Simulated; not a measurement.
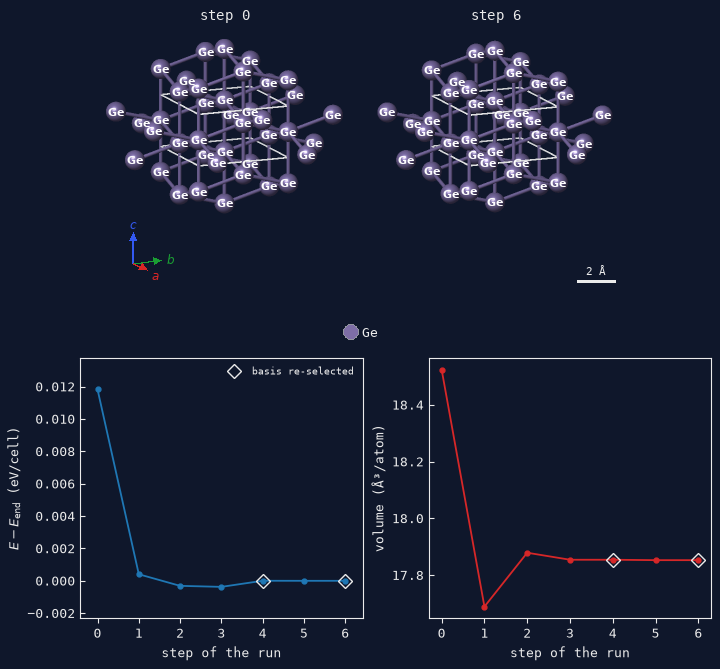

First and last geometry of a relaxation of crystalline Ge (set up in I4_1/amd), with the history of the run. Style: ball-and-stick. Shown: the conventional cell (2 times the calculation's cell), slightly off an axis. Lengths and directions refer to the drawn axes.

The run lets cell and atoms move.

Method: Kohn-Sham DFT of a periodic cell, PBEsol0, built-in PAW.

Input
```yaml
crystal:
  lattice:
    - [-2.574489719, 2.574489719, 1.3974126432]
    - [2.574489719, -2.574489719, 1.3974126432]
    - [2.574489719, 2.574489719, -1.3974126432]
  atoms:
    - { symbol: Ge, position: [0.5, 0.5, 0.0] }
    - { symbol: Ge, position: [0.25, 0.75, 0.5] }
hamiltonian:
  xc: { exchange: pbesol, correlation: pbesol, exx: { coeff: 0.25 } }
  pseudopotentials: { kind: paw }
kpoints:
  mp_grid: { grid: [6, 6, 6] }
scf:
  occupations: { method: fermi_dirac, width: 0.05 }
output:
  forces: true
  stress: true
  write_density: true
  write_potential: true
  elf: true
  volumetric_format: npy
relax:
  f_tol: 0.01
  max_steps: 40
  cell: { stress_tol: 0.05 }
```

Command:
```bash
dft run input.yaml --threads 2 --pin off --max-ram 5632MiB --backend cpu --events-out ev --progress --plain --runs-dir out
```

**Did the run converge, and what did it change?**

It converged. No atom moves by more than 0.005 Å relative to the cell. The volume changes by −3.6 %, with a = b 5.149 → 5.104 Å (−0.9 %), c 2.795 → 2.741 Å (−1.9 %). Among the contacts that change: Ge–Ge 2.795 → 2.741 Å, Ge–Ge 2.668 → 2.642 Å. The space group stays I4_1/amd (No. 141). After 4 accepted moves (6 points after the start) the energy has fallen by 11.8 meV per cell of the calculation. All forces vanish by symmetry, so only the cell relaxes. The pressure goes from −2.73 to 0.00 GPa. The SCF was repeated twice at an unchanged geometry on a basis and grid sized afresh for the cell, which shifted the energy by 0.4 meV per cell of the calculation at most. The run took 6.5 min on 2 threads of Intel(R) Xeon(R) Processor @ 2.50GHz (Skylake/Cascade Lake), on a shared host, peak memory 1.2 GiB.
